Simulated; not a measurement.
Consider W$_{2}$N$_{3}$.

Input

```
crystal:
  lattice:
    - [2.8946962204, 0.0, 0.0]
    - [-1.4473481102, 2.5068804631, 0.0]
    - [0.0, 0.0, 15.3045661631]
  atoms:
    - { symbol: W, position: [0.6542237485, 0.3084474969, 0.1519246328] }
    - { symbol: W, position: [0.3333333333, 0.6666666667, 0.8453553009] }
    - { symbol: W, position: [0.3333333333, 0.6666666667, 0.6546446991] }
    - { symbol: W, position: [0.6666666667, 0.3333333333, 0.3453553009] }
    - { symbol: "N", position: [0.6666666667, 0.3333333333, 0.9182231565] }
    - { symbol: "N", position: [0.3333333333, 0.6666666667, 0.0817768435] }
    - { symbol: "N", position: [0.3333333333, 0.6666666667, 0.4182231565] }
    - { symbol: "N", position: [0.6666666667, 0.3333333333, 0.5817768435] }
    - { symbol: "N", position: [0.6666666667, 0.3333333333, 0.75] }
    - { symbol: "N", position: [0.3333333333, 0.6666666667, 0.25] }
basis:
  ecutwfc: 420
kpoints:
  mp_grid: { grid: [18, 18, 4] }
hamiltonian:
  xc: pbe
  dispersion: d3bj
scf:
  occupations: { method: gaussian, width: 0.15 }
output:
  forces: true
  stress: true
  eigenvalues: true
  write_density: true
  write_potential: true
  elf: true
  volumetric_format: npy
```

Launched as:

```sh
dft run input.yaml --threads 2 --pin off --max-ram 5120MiB --backend cpu --events-out ev --progress --plain --runs-dir out
```

Below, planes, directions and counts refer to the conventional cell (a = 5.01 Å, b = 2.89 Å, c = 15.30 Å, α = 90.00°, β = 90.00°, γ = 90.00°).

Space group Cm; a structure from a database of computed crystals, not necessarily the ambient phase; changed on purpose from its base cell (atom 1 (W) moved +0.075 A towards its neighbour atom 6 (N) at 2.009 A); not relaxed (largest force 1.6 eV/Å).

Method: DFT PBE+D3(BJ), scalar-relativistic, plane waves, PAW.

Question: What will maps of the valence pseudo-density and electron localisation function show?

Answer: W–W (2.89 Å): ρ is about 0.36 e/Å³ halfway; the ELF is about 0.30 at the midpoint.
W–W (2.96 Å): ρ is about 0.28 e/Å³ halfway; the ELF is about 0.25 at the midpoint (no shared electron pair shows on this line).

Question: Metal or insulator at this level of theory?

Answer: It has no gap at the Fermi level in this calculation; for some compounds with open d or f shells that is a failure of the functional, or of the magnetic order tried, and not a property.

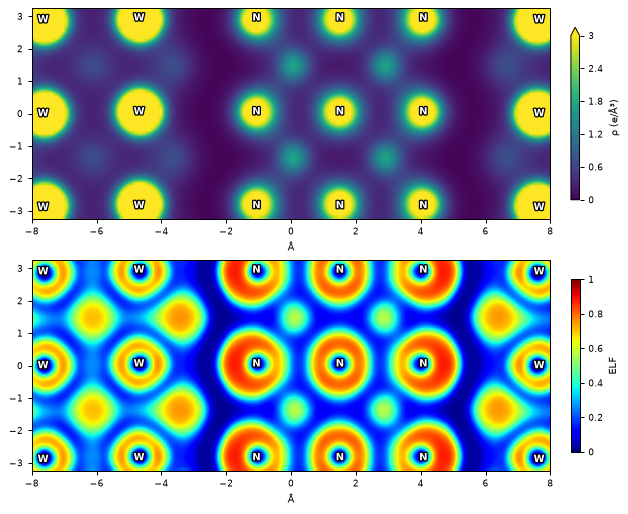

Computed valence pseudo-density and electron localisation function on the (110) plane of the conventional cell, in this order. Atoms just off the plane (W, 0.8 Å away and N, 0.8 Å away) can leave unmarked features too.

Timing: the PBE+D3(BJ) single point behind this (10 atoms in its input) took 2.5 min on 2 threads of Arm Neoverse V1, with a peak memory of 1.4 GiB. The host was shared with other jobs. The program was a development build.
